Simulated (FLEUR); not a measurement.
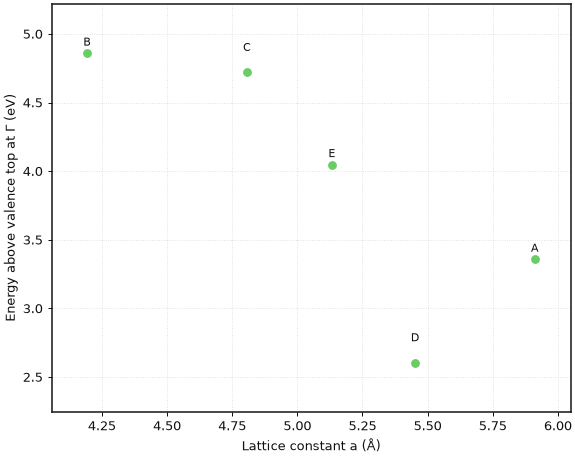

Lowest conduction level at Γ, counted from the valence-band top at Γ, for five rocksalt crystals against the lattice constant, each in its database cell. All by FLEUR with PBE, without spin-orbit coupling, no moments; potentials: all-electron.

Question: Which letter is which compound? They are SrO, MgO, CaSe, MgSe and CaO.

Answer: A is CaSe; B is MgO; C is CaO; D is MgSe; E is SrO.

Question: Does the value at Γ follow the lattice constant?

Answer: Loosely: it tends to fall by about 1.2 eV per Å (correlation −0.81). More than one element changes from compound to compound, so size isn't the only cause. The lowest value is 2.61 eV (MgSe) and the highest 4.86 eV (MgO).

| compound | a (Å) | k mesh | Γ (eV) | smallest gap found (eV) |
| --- | --- | --- | --- | --- |
| MgO | 4.194 | 11×11×11 | 4.86 | 4.86 |
| CaO | 4.807 | 10×10×10 | 4.72 | 3.65 |
| SrO | 5.133 | 9×9×9 | 4.05 | 3.31 |
| MgSe | 5.451 | 8×8×8 | 2.61 | 1.82 |
| CaSe | 5.912 | 8×8×8 | 3.36 | 2.03 |

LDA, GGA and most meta-GGA functionals understate gaps. MgO and CaO: the cell is a database's computed one. MgSe and CaSe: spin-orbit coupling is left out, which matters for Se. The cells aren't all at rest for this functional, so they lie at different pressures. In CaO, SrO, MgSe and CaSe the smallest gap lies off the points plotted.

Wall time of the runs with 2 atoms in the input: PBE band structure, 26 s; PBE single point (4 runs), 30 to 50 s each. They ran on one thread of various AMD EPYC and Arm Neoverse processors. Launch command of the longest: `inpgen -f crystal.txt -profile fastHighL; fleur_MPI`. This isn't a like-for-like benchmark. The hosts were shared, so the times are rough.
